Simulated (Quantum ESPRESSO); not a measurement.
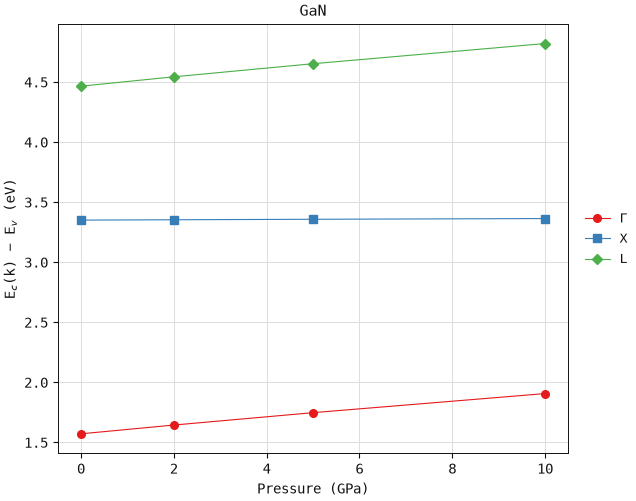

Lowest conduction level at each named k point, counted from the valence-band top at Γ.

System: zincblende GaN, space group F-43m, 2 atoms in the primitive cell. Cell and atoms are relaxed at each pressure; at 0 GPa, cubic a = 4.548 Å. Quantum ESPRESSO; PBE, SSSP 1.3 efficiency PBE, no spin polarisation, no spin-orbit coupling, 10×10×10 k mesh, 1088 eV cutoff.

### How does each level move from 0 GPa to 10 GPa?

Γ rises by 0.34 eV, X stays within 0.01 eV and L rises by 0.35 eV.

### Which of these conduction levels is lowest, and does that change?

The lowest is the one at Γ, over the whole range, so among these points the gap stays direct.

### What are the pressure coefficients?

Straight lines through the points have slopes of +33 at Γ, +1 at X and +35 at L (meV per GPa).

The values:
```
pressure  Γ (eV)  X (eV)  L (eV)  volume (Å³/atom)
   0 GPa    1.57    3.35    4.47             11.76
   2 GPa    1.65    3.35    4.54             11.63
   5 GPa    1.75    3.36    4.65             11.45
  10 GPa    1.91    3.36    4.82             11.17
```

LDA, GGA and most meta-GGA functionals understate gaps. The usual form of GaN is wurtzite.

Cost: 4 timed runs behind this (PBE cell relaxation; inputs of 2 atoms) took 2.2 to 2.8 min of wall time each, on one thread of Intel Xeon Platinum 8581C (Emerald Rapids). Launch command: `OMP_NUM_THREADS=1 pw.x -in pw.in > pw.out`. The hosts were shared with other jobs, which can slow a run. The version of Quantum ESPRESSO was 7.5.
